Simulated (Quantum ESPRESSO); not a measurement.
CoSi2: single-point calculation (part 2 of 2)

Continued. System: CoSi2 (Fm-3m, 3 atoms in the cell). Method: Kohn-Sham DFT of a periodic cell, LDA, GBRV 1.5 LDA, spin-polarised (Quantum ESPRESSO 7.5); cutoff 761.92 eV, 9×9×9 k-mesh, fermi-dirac of 0.05 eV, collinear spins. The structure derives from an entry of the Crystallography Open Database. The volume is scaled by 1.02.

Geometry of the input (Å; fractional positions):
```
0.0000  2.6957  2.6957
2.6957  0.0000  2.6957
2.6957  2.6957  0.0000
Co 0.0000  0.0000  0.0000
Si 0.7500  0.7500  0.7500
Si 0.2500  0.2500  0.2500
```

What the program printed, continued
```
          k = 0.3928 0.2357-0.2357 (  1880 PWs)   bands (ev):

   -81.7531 -45.4919 -45.4902 -45.4902   1.7892   4.2021   8.4986   8.6085
     9.6308  10.3299  10.6363  11.6323  11.9866  14.3736  16.1997  16.6480
    17.0250  19.4319  22.5292  22.8989  24.7054  24.7652

          k =-0.2357-0.3928 0.3928 (  1872 PWs)   bands (ev):

   -81.7531 -45.4920 -45.4903 -45.4902   2.5841   3.2885   8.3293   8.7660
     9.6664  10.3845  10.5751  11.4567  11.7857  14.4686  15.9012  16.4129
    17.3012  21.4137  21.7943  22.1776  25.4315  25.7255

          k =-0.1571-0.3143 0.3143 (  1879 PWs)   bands (ev):

   -81.7531 -45.4917 -45.4903 -45.4901   1.3987   4.6927   8.1765   8.8506
     9.9689  10.1105  10.5897  11.6012  12.5830  14.7095  15.7805  15.9856
    17.7047  19.8682  20.2142  22.9580  24.0618  25.8156

          k =-0.0786-0.2357 0.2357 (  1884 PWs)   bands (ev):

   -81.7532 -45.4910 -45.4902 -45.4899   0.4117   6.1168   8.1179   8.7111
     9.8937  10.4131  11.0797  12.1461  13.6739  14.8639  15.6446  15.7713
    18.1425  18.1922  18.8529  21.2383  22.6664  25.5479

          k =-0.0000-0.1571 0.1571 (  1883 PWs)   bands (ev):

   -81.7532 -45.4904 -45.4899 -45.4898  -0.2490   7.1976   8.1608   8.4500
    10.0889  10.3601  12.5611  12.6265  14.2727  14.8661  15.6755  16.3096
    17.2073  17.8625  18.2139  19.2191  21.3609  23.2951

          k = 0.3143 0.0000-0.0000 (  1884 PWs)   bands (ev):

   -81.7532 -45.4907 -45.4901 -45.4901   0.2353   6.9356   8.2726   8.2726
     9.2942  10.5721  12.2308  12.2308  12.4138  13.4055  15.5629  17.6228
    18.7430  18.7430  20.5024  20.5024  20.5526  23.8943

          k = 0.3928 0.0786-0.0786 (  1882 PWs)   bands (ev):

   -81.7531 -45.4912 -45.4903 -45.4903   0.8868   6.1934   8.2959   8.3736
     8.7552  10.6588  10.9045  11.6129  12.0636  13.7991  15.7805  18.2671
    18.3472  18.8596  21.8895  22.0377  22.1270  25.1575

          k = 0.4714 0.1571-0.1571 (  1878 PWs)   bands (ev):

   -81.7531 -45.4917 -45.4905 -45.4903   1.8544   4.9761   7.8214   8.5584
     8.6970  10.3266  10.6675  11.2130  11.6811  14.0853  16.9187  17.4509
    18.4252  18.9457  23.3041  23.9152  24.1035  24.6302

          k =-0.1571-0.4714 0.4714 (  1862 PWs)   bands (ev):

   -81.7531 -45.4918 -45.4908 -45.4903   3.0223   3.6350   7.3322   8.8048
     8.8513  10.2347  10.4513  11.3027  11.4630  14.2362  16.8535  17.7680
    18.7916  19.5527  22.0573  22.2624  25.9395  26.3486

          k =-0.0786-0.3928 0.3928 (  1855 PWs)   bands (ev):

   -81.7531 -45.4917 -45.4908 -45.4902   2.2389   4.4252   7.1650   9.0942
     9.2917   9.6981  10.7475  11.0412  12.0815  14.4567  16.4518  17.1466
    19.7641  20.2081  20.3485  21.1500  24.8522  26.2260

          k =-0.0000-0.3143 0.3143 (  1871 PWs)   bands (ev):

   -81.7531 -45.4913 -45.4906 -45.4900   1.1741   5.4819   7.4999   9.0918
     9.5501  10.0764  10.6157  11.3752  12.8963  14.8575  16.1192  16.1373
    18.7904  19.2435  19.6957  22.1554  23.7927  24.7117

          k = 0.4714 0.0000-0.0000 (  1876 PWs)   bands (ev):

   -81.7531 -45.4915 -45.4904 -45.4904   1.4080   6.2359   7.5910   8.4155
     8.4155  10.7595  10.9532  11.0776  11.0776  13.6100  15.2242  19.9197
    19.9235  19.9235  20.6743  23.4846  23.4846  25.3294

          k = 0.5500 0.0786-0.0786 (  1853 PWs)   bands (ev):

   -81.7531 -45.4918 -45.4906 -45.4905   2.2333   5.6545   6.6577   8.4284
     8.5534  10.3362  10.5840  10.9240  11.0919  13.8273  15.5253  19.1043
    20.0626  20.9345  22.4082  24.6079  24.6530  25.4021

          k =-0.0786-0.5500 0.5500 (  1867 PWs)   bands (ev):

   -81.7531 -45.4918 -45.4910 -45.4905   3.2481   4.5820   6.0597   8.3887
     8.7709  10.1688  10.3761  11.0795  11.1642  14.0580  16.7083  18.1311
    19.5660  21.5597  22.7032  22.7254  25.0903  26.3891

          k =-0.0000-0.4714 0.4714 (  1866 PWs)   bands (ev):

   -81.7531 -45.4914 -45.4914 -45.4904   3.3411   4.0923   6.1753   8.6677
     9.0255   9.8014  10.6211  10.9943  11.5599  14.2312  17.2753  18.5774
    18.6195  21.0414  21.2197  21.5635  24.9007  27.4253

          k = 0.6285 0.0000-0.0000 (  1864 PWs)   bands (ev):

   -81.7531 -45.4921 -45.4906 -45.4906   2.8494   5.6223   5.8558   8.5991
     8.5991  10.3748  10.3748  10.3889  10.8863  13.6885  15.1196  20.7721
    21.2084  21.2084  22.2184  24.6155  24.6155  26.8665

          k =-0.0000-0.6285 0.6285 (  1860 PWs)   bands (ev):

   -81.7531 -45.4920 -45.4908 -45.4906   3.3489   5.2484   5.4759   8.4090
     8.6841  10.2193  10.3077  10.6577  10.9713  13.8410  15.4609  19.5220
    20.9707  22.6426  23.0386  23.5307  23.7347  27.1606

          k = 0.3143 0.1571-0.0000 (  1884 PWs)   bands (ev):

   -81.7532 -45.4910 -45.4902 -45.4900   0.4727   6.3615   8.0279   8.6490
     9.4593  10.5380  11.1666  11.8794  13.0895  14.2591  16.0624  16.9885
    17.1592  18.9911  19.9774  21.5913  21.7538  25.1649

          k = 0.3928 0.2357-0.0786 (  1884 PWs)   bands (ev):

   -81.7531 -45.4915 -45.4905 -45.4901   1.3466   5.2907   7.8102   8.8143
     9.1771  10.2693  10.6663  11.3468  12.3817  14.6555  15.8634  17.5205
    17.7097  19.0759  21.1891  22.8423  23.7697  24.9828

          k =-0.2357-0.3928 0.5500 (  1871 PWs)   bands (ev):

   -81.7531 -45.4918 -45.4906 -45.4903   2.4955   3.9333   7.8151   8.4145
     9.3031  10.1722  10.5950  11.2045  11.7819  14.6439  15.7726  17.9557
    18.6524  19.3295  21.4111  22.9031  25.4070  26.0584

          k = 0.4714 0.1571-0.0000 (  1871 PWs)   bands (ev):

   -81.7531 -45.4916 -45.4906 -45.4904   1.6334   5.6837   7.6522   8.0485
     8.8546  10.3442  10.7724  11.0171  11.7466  14.1132  15.8838  17.6976
    19.3584  20.1824  22.0608  22.9356  24.4092  24.8515

          k =-0.1571-0.4714 0.6285 (  1862 PWs)   bands (ev):

   -81.7531 -45.4917 -45.4909 -45.4905   2.6584   4.7391   7.0161   7.6089
     9.2363  10.1528  10.5449  10.9608  11.5479  14.4870  16.5462  17.3342
    19.8622  20.4430  21.6716  24.3482  24.4490  25.4970

          k =-0.0786-0.3928 0.5500 (  1861 PWs)   bands (ev):

   -81.7531 -45.4916 -45.4911 -45.4904   3.4502   3.8767   6.6658   7.7291
     9.4825   9.9698  10.4989  11.0102  11.5754  14.7457  16.2347  18.8087
    19.3440  19.7561  20.9608  23.4042  25.5746  26.2630

          k = 0.0000-0.3143 0.4714 (  1873 PWs)   bands (ev):

   -81.7531 -45.4915 -45.4910 -45.4903   2.2962   4.7923   6.9548   8.2517
     9.4290   9.8389  10.8457  10.8531  11.9412  15.1234  15.5708  18.2848
    18.5902  20.7562  20.9041  22.0584  24.0762  26.3938

          k =-0.0786-0.5500 0.7071 (  1854 PWs)   bands (ev):

   -81.7531 -45.4919 -45.4908 -45.4906   3.0514   5.3175   5.8393   7.7898
     9.0934  10.2118  10.3784  10.7789  11.1718  14.0676  15.7730  18.4502
    21.1744  22.0942  22.1626  23.3000  24.9529  26.3808

          k =-0.0000-0.4714 0.6285 (  1869 PWs)   bands (ev):

   -81.7531 -45.4917 -45.4911 -45.4906   3.7215   4.5332   5.7319   7.4516
     9.4289  10.0739  10.3636  10.8434  11.3790  14.4431  16.8797  17.3867
    20.6376  20.7536  22.3679  24.1880  24.7246  25.8265

          k =-0.0786-0.3928 0.7071 (  1874 PWs)   bands (ev):

   -81.7531 -45.4915 -45.4912 -45.4906   3.6386   4.4256   6.4633   6.6264
     9.7464   9.9960  10.3822  10.8283  11.5481  15.3233  16.0063  17.7649
    19.4061  20.9743  22.1068  24.4206  25.2610  25.7025

 ------ SPIN DOWN ----------

          k = 0.0000 0.0000 0.0000 (  1893 PWs)   bands (ev):

   -81.7532 -45.4897 -45.4897 -45.4897  -0.7385   8.1999   8.1999   8.1999
    10.3527  10.3527  12.6560  15.5706  15.5706  15.5706  15.6429  15.6429
    15.6429  17.7398  17.7398  17.7398  20.4365  20.4365

          k = 0.0786 0.0786-0.0786 (  1874 PWs)   bands (ev):

   -81.7532 -45.4900 -45.4897 -45.4897  -0.5541   7.7345   8.2649   8.2649
    10.3005  10.3005  12.7899  13.8448  14.6208  14.6208  16.5198  16.5198
    17.3687  17.4119  17.4119  17.5892  21.4215  21.4215

          k = 0.1571 0.1571-0.1571 (  1889 PWs)   bands (ev):

   -81.7532 -45.4907 -45.4899 -45.4899  -0.0075   6.5961   8.4303   8.4303
    10.2178  10.2178  11.6645  13.6411  13.6411  14.0772  16.1925  16.1925
    16.7779  18.4404  18.4404  19.1633  23.3910  23.3910

          k = 0.2357 0.2357-0.2357 (  1886 PWs)   bands (ev):

   -81.7531 -45.4915 -45.4900 -45.4900   0.8798   5.1228   8.6024   8.6024
    10.2753  10.2753  10.6099  12.6673  12.6673  14.6147  15.7883  15.7883
    16.3713  20.1316  20.1316  20.6987  25.6317  25.6317

          k = 0.3143 0.3143-0.3143 (  1877 PWs)   bands (ev):

   -81.7531 -45.4920 -45.4901 -45.4901   2.0472   3.5962   8.6869   8.6869
    10.1011  10.5375  10.5375  11.8971  11.8971  14.7528  15.6119  15.6119
    16.3136  21.9559  21.9559  22.4381  25.0270  25.0671

          k = 0.1571 0.0000-0.0000 (  1868 PWs)   bands (ev):

   -81.7532 -45.4900 -45.4898 -45.4898  -0.4927   7.7625   8.2126   8.2126
    10.1225  10.4137  12.9855  13.7442  13.7442  14.6328  16.0688  16.3990
    17.7436  17.7436  18.1043  18.1043  20.4664  22.1413

          k = 0.2357 0.0786-0.0786 (  1882 PWs)   bands (ev):

   -81.7532 -45.4905 -45.4899 -45.4899  -0.0669   6.9769   8.2849   8.3578
     9.8601  10.4452  12.0681  12.9455  13.4064  14.1216  16.1645  16.5082
    17.4940  17.9123  19.2642  19.4610  21.5747  23.6108

          k = 0.3143 0.1571-0.1571 (  1869 PWs)   bands (ev):

   -81.7531 -45.4913 -45.4901 -45.4901   0.7071   5.6911   8.4365   8.5198
     9.6876  10.5088  10.7906  12.2102  12.7558  14.2849  16.4378  16.7341
    17.0377  17.9775  20.8858  21.1722  23.6364  25.5887

          k = 0.3928 0.2357-0.2357 (  1880 PWs)   bands (ev):

   -81.7531 -45.4919 -45.4902 -45.4902   1.7892   4.2021   8.4986   8.6085
     9.6308  10.3299  10.6363  11.6323  11.9866  14.3736  16.1997  16.6480
    17.0250  19.4319  22.5292  22.8989  24.7054  24.7652

          k =-0.2357-0.3928 0.3928 (  1872 PWs)   bands (ev):

   -81.7531 -45.4920 -45.4903 -45.4901   2.5841   3.2885   8.3293   8.7660
     9.6665  10.3845  10.5752  11.4567  11.7857  14.4686  15.9012  16.4129
    17.3012  21.4137  21.7943  22.1776  25.4315  25.7256

          k =-0.1571-0.3143 0.3143 (  1879 PWs)   bands (ev):

   -81.7531 -45.4917 -45.4903 -45.4900   1.3987   4.6927   8.1765   8.8506
     9.9689  10.1105  10.5897  11.6013  12.5830  14.7095  15.7805  15.9856
    17.7047  19.8683  20.2142  22.9580  24.0618  25.8156

          k =-0.0786-0.2357 0.2357 (  1884 PWs)   bands (ev):

   -81.7531 -45.4910 -45.4901 -45.4899   0.4117   6.1168   8.1179   8.7111
     9.8937  10.4131  11.0797  12.1461  13.6739  14.8639  15.6446  15.7713
    18.1425  18.1922  18.8529  21.2383  22.6664  25.5479

          k =-0.0000-0.1571 0.1571 (  1883 PWs)   bands (ev):

   -81.7532 -45.4903 -45.4899 -45.4898  -0.2490   7.1976   8.1609   8.4500
    10.0889  10.3601  12.5611  12.6265  14.2727  14.8661  15.6755  16.3096
    17.2073  17.8625  18.2139  19.2191  21.3609  23.2951

          k = 0.3143 0.0000-0.0000 (  1884 PWs)   bands (ev):

   -81.7531 -45.4907 -45.4901 -45.4901   0.2353   6.9356   8.2726   8.2726
     9.2942  10.5721  12.2308  12.2308  12.4138  13.4055  15.5629  17.6228
    18.7430  18.7430  20.5024  20.5024  20.5526  23.8943

          k = 0.3928 0.0786-0.0786 (  1882 PWs)   bands (ev):

   -81.7531 -45.4912 -45.4903 -45.4902   0.8868   6.1934   8.2959   8.3736
     8.7552  10.6588  10.9045  11.6129  12.0636  13.7991  15.7805  18.2671
    18.3472  18.8596  21.8895  22.0377  22.1270  25.1575

          k = 0.4714 0.1571-0.1571 (  1878 PWs)   bands (ev):

   -81.7531 -45.4917 -45.4905 -45.4903   1.8544   4.9761   7.8214   8.5584
     8.6970  10.3266  10.6675  11.2130  11.6811  14.0853  16.9187  17.4509
    18.4252  18.9457  23.3041  23.9152  24.1035  24.6302

          k =-0.1571-0.4714 0.4714 (  1862 PWs)   bands (ev):

   -81.7531 -45.4918 -45.4908 -45.4903   3.0223   3.6350   7.3322   8.8048
     8.8513  10.2347  10.4514  11.3027  11.4630  14.2362  16.8535  17.7680
    18.7916  19.5527  22.0573  22.2624  25.9395  26.3486

          k =-0.0786-0.3928 0.3928 (  1855 PWs)   bands (ev):

   -81.7531 -45.4916 -45.4908 -45.4902   2.2389   4.4252   7.1650   9.0942
     9.2917   9.6981  10.7475  11.0412  12.0815  14.4567  16.4518  17.1466
    19.7641  20.2081  20.3485  21.1500  24.8522  26.2260

          k =-0.0000-0.3143 0.3143 (  1871 PWs)   bands (ev):

   -81.7531 -45.4913 -45.4906 -45.4900   1.1741   5.4819   7.4999   9.0918
     9.5501  10.0764  10.6157  11.3752  12.8963  14.8575  16.1192  16.1373
    18.7904  19.2435  19.6957  22.1554  23.7927  24.7117

          k = 0.4714 0.0000-0.0000 (  1876 PWs)   bands (ev):

   -81.7531 -45.4915 -45.4904 -45.4904   1.4080   6.2359   7.5910   8.4155
     8.4155  10.7595  10.9532  11.0776  11.0776  13.6100  15.2242  19.9197
    19.9235  19.9235  20.6743  23.4846  23.4846  25.3294

          k = 0.5500 0.0786-0.0786 (  1853 PWs)   bands (ev):

   -81.7531 -45.4918 -45.4906 -45.4905   2.2333   5.6545   6.6577   8.4284
     8.5534  10.3362  10.5841  10.9240  11.0919  13.8273  15.5253  19.1043
    20.0626  20.9345  22.4082  24.6079  24.6530  25.4021

          k =-0.0786-0.5500 0.5500 (  1867 PWs)   bands (ev):

   -81.7531 -45.4918 -45.4910 -45.4905   3.2481   4.5820   6.0597   8.3887
     8.7709  10.1689  10.3761  11.0796  11.1642  14.0580  16.7083  18.1311
    19.5660  21.5597  22.7032  22.7254  25.0903  26.3891

          k =-0.0000-0.4714 0.4714 (  1866 PWs)   bands (ev):

   -81.7531 -45.4914 -45.4914 -45.4903   3.3411   4.0923   6.1753   8.6678
     9.0255   9.8014  10.6211  10.9944  11.5599  14.2313  17.2753  18.5774
    18.6195  21.0414  21.2197  21.5635  24.9007  27.4253

          k = 0.6285 0.0000-0.0000 (  1864 PWs)   bands (ev):

   -81.7531 -45.4920 -45.4906 -45.4906   2.8494   5.6223   5.8558   8.5991
     8.5991  10.3748  10.3748  10.3889  10.8863  13.6885  15.1196  20.7721
    21.2084  21.2084  22.2184  24.6155  24.6155  26.8665

          k =-0.0000-0.6285 0.6285 (  1860 PWs)   bands (ev):

   -81.7531 -45.4920 -45.4908 -45.4906   3.3489   5.2484   5.4759   8.4090
     8.6841  10.2193  10.3077  10.6577  10.9713  13.8411  15.4609  19.5220
    20.9707  22.6426  23.0386  23.5307  23.7347  27.1606

          k = 0.3143 0.1571-0.0000 (  1884 PWs)   bands (ev):

   -81.7531 -45.4909 -45.4902 -45.4900   0.4727   6.3615   8.0279   8.6490
     9.4593  10.5380  11.1666  11.8794  13.0895  14.2591  16.0624  16.9885
    17.1592  18.9911  19.9774  21.5913  21.7538  25.1649

          k = 0.3928 0.2357-0.0786 (  1884 PWs)   bands (ev):

   -81.7531 -45.4915 -45.4905 -45.4901   1.3466   5.2907   7.8102   8.8143
     9.1771  10.2693  10.6664  11.3468  12.3817  14.6555  15.8634  17.5205
    17.7097  19.0759  21.1891  22.8423  23.7697  24.9828

          k =-0.2357-0.3928 0.5500 (  1871 PWs)   bands (ev):

   -81.7531 -45.4918 -45.4906 -45.4902   2.4955   3.9333   7.8151   8.4145
     9.3031  10.1722  10.5950  11.2045  11.7820  14.6439  15.7726  17.9557
    18.6524  19.3295  21.4111  22.9031  25.4070  26.0588

          k = 0.4714 0.1571-0.0000 (  1871 PWs)   bands (ev):

   -81.7531 -45.4915 -45.4906 -45.4903   1.6334   5.6837   7.6522   8.0485
     8.8546  10.3442  10.7724  11.0171  11.7466  14.1132  15.8838  17.6976
    19.3584  20.1824  22.0608  22.9356  24.4092  24.8515

          k =-0.1571-0.4714 0.6285 (  1862 PWs)   bands (ev):

   -81.7531 -45.4917 -45.4909 -45.4904   2.6584   4.7391   7.0161   7.6089
     9.2363  10.1528  10.5449  10.9608  11.5479  14.4870  16.5462  17.3342
    19.8622  20.4430  21.6716  24.3482  24.4490  25.4970

          k =-0.0786-0.3928 0.5500 (  1861 PWs)   bands (ev):

   -81.7531 -45.4916 -45.4911 -45.4904   3.4502   3.8767   6.6658   7.7291
     9.4825   9.9698  10.4989  11.0102  11.5754  14.7457  16.2347  18.8087
    19.3440  19.7561  20.9608  23.4042  25.5746  26.2630

          k = 0.0000-0.3143 0.4714 (  1873 PWs)   bands (ev):

   -81.7531 -45.4915 -45.4910 -45.4903   2.2962   4.7923   6.9548   8.2517
     9.4290   9.8389  10.8457  10.8531  11.9412  15.1234  15.5708  18.2848
    18.5902  20.7562  20.9041  22.0584  24.0762  26.3938

          k =-0.0786-0.5500 0.7071 (  1854 PWs)   bands (ev):

   -81.7531 -45.4919 -45.4908 -45.4906   3.0514   5.3175   5.8393   7.7898
     9.0934  10.2118  10.3784  10.7789  11.1718  14.0676  15.7730  18.4502
    21.1744  22.0942  22.1626  23.3000  24.9529  26.3808

          k =-0.0000-0.4714 0.6285 (  1869 PWs)   bands (ev):

   -81.7531 -45.4917 -45.4911 -45.4906   3.7215   4.5332   5.7319   7.4516
     9.4289  10.0739  10.3636  10.8434  11.3790  14.4431  16.8797  17.3867
    20.6376  20.7536  22.3679  24.1880  24.7246  25.8265

          k =-0.0786-0.3928 0.7071 (  1874 PWs)   bands (ev):

   -81.7531 -45.4915 -45.4912 -45.4906   3.6386   4.4256   6.4633   6.6264
     9.7464   9.9961  10.3822  10.8284  11.5481  15.3233  16.0063  17.7649
    19.4061  20.9743  22.1068  24.4206  25.2610  25.7025

     the Fermi energy is    12.1759 ev

!    total energy              =    -317.73098047 Ry
     estimated scf accuracy    <          4.1E-11 Ry
     smearing contrib. (-TS)   =      -0.00072508 Ry
     internal energy E=F+TS    =    -317.73025540 Ry

     The total energy is F=E-TS. E is the sum of the following terms:
     one-electron contribution =    -239.91293652 Ry
     hartree contribution      =     132.60239596 Ry
     xc contribution           =     -41.13522675 Ry
     ewald contribution        =    -169.28448808 Ry

     total magnetization       =     0.00 Bohr mag/cell
     absolute magnetization    =     0.00 Bohr mag/cell

     convergence has been achieved in  22 iterations

     Forces acting on atoms (cartesian axes, Ry/au):

     atom    1 type  1   force =    -0.00000000   -0.00000000    0.00000000
     atom    2 type  2   force =     0.00000000    0.00000000   -0.00000000
     atom    3 type  2   force =    -0.00000000   -0.00000000    0.00000000

     Total force =     0.000000     Total SCF correction =     0.000000

     Computing stress (Cartesian axis) and pressure

          total   stress  (Ry/bohr**3)                   (kbar)     P=     -115.52
  -0.00078526   0.00000000   0.00000000         -115.52        0.00        0.00
   0.00000000  -0.00078526   0.00000000            0.00     -115.52        0.00
  -0.00000000   0.00000000  -0.00078526           -0.00        0.00     -115.52

=------------------------------------------------------------------------------=
   JOB DONE.
=------------------------------------------------------------------------------=
```

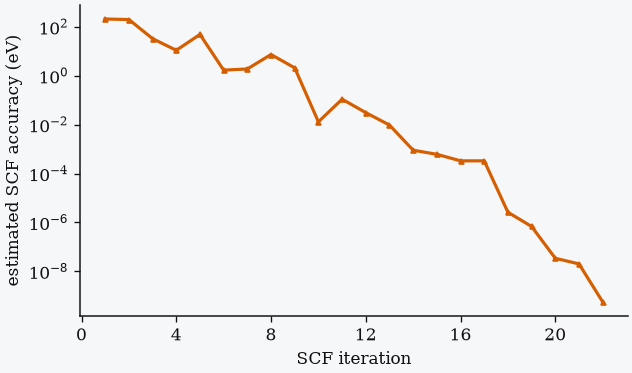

Fig. 1: Convergence of the self-consistent field: estimated SCF accuracy against the iteration. The field takes 22 iterations in all.

Run time: the LDA single point behind this (3 atoms in its input) took 43 s of wall time on 2 MPI ranks of Intel Xeon Platinum 8488C (Sapphire Rapids). Launch command: `OMP_NUM_THREADS=1 mpirun -n 2 pw.x -nk 2 -in pw.in > pw.out`. The host was shared with other jobs.
